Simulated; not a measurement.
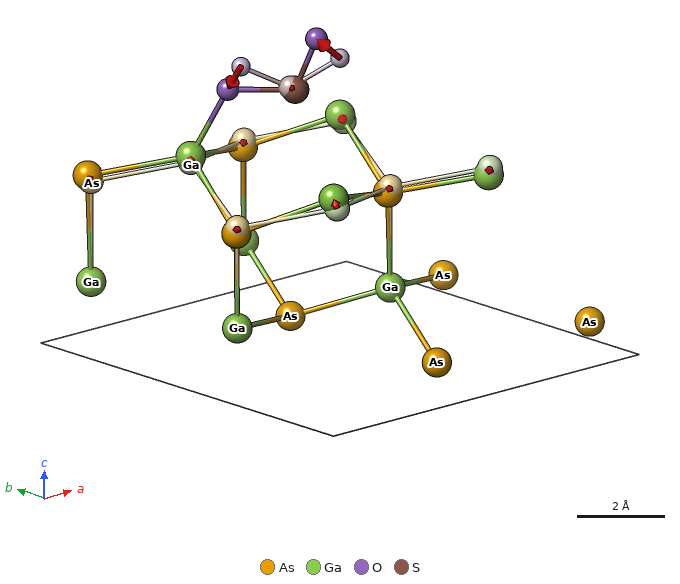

This is a constrained relaxation of a slab of composition Ga8As8SO2 (cut from the F-43m phase). The starting structure is drawn faded, the final one solid; red arrows show the displacements, at their true length.

A ball-and-stick model of the cell of the calculation, outlined in the plane, without the vacuum (origin shifted), seen from a free direction.

Case: 1 SO2 a cell, donor, over a hollow As-Ga site. The slab is the (1 1 1) face of GaAs with SO2 on it. 8 atoms are held fixed.

The calculation used DFT PBE+D3(BJ), scalar-relativistic, plane waves, PAW. Settings: plane-wave cutoff 420 eV; k-point mesh 2 × 2 × 1; occupations gaussian; smearing width 0.05 eV; no spin polarisation; dipole correction; atoms relaxed in a fixed cell; force threshold 0.04 eV/Å; at most 100 steps.

Question: Atoms of which element are displaced furthest, and by how much?

Answer: Oxygen: up to 0.88 Å, against 0.24 Å for gallium.

Question: What did the optimiser do to the structure, and how much energy did it gain?

Answer: An O atom moves most: 0.88 Å at 42° to the normal (+c side). By element the largest moves are O 0.88 Å, Ga 0.24 Å, As 0.17 Å, S 0.12 Å. The lattice vectors keep their values. Among the contacts that change: Ga–O 2.985 → 2.009 Å, O–S 1.346 → 1.566 Å, As–Ga 2.702 → 2.532 Å, As–Ga 2.702 → 2.858 Å. New bonds form: Ga–O (2.98 → 2.01 Å). Among the angles between lasting bonds that change: Ga–As–Ga 114.5° → 104.0°, O–S–O 120.0° → 110.6°, Ga–As–Ga 103.8° → 113.0°. Over 10 geometry steps the energy falls by 1.955 eV per cell of the calculation. The largest force component goes from 9.5 to 0.022 eV/Å. The run took 2.7 min on 4 threads of Intel(R) Xeon(R) Platinum 8175M CPU @ 2.50GHz (Skylake/Cascade Lake), on a shared host, peak memory 3.6 GiB.

Limits of the set-up: the k-point mesh is coarse for a cell with partly filled bands; the periodic images lie only 8.0 Å apart, so the values are limited by the cell's size.
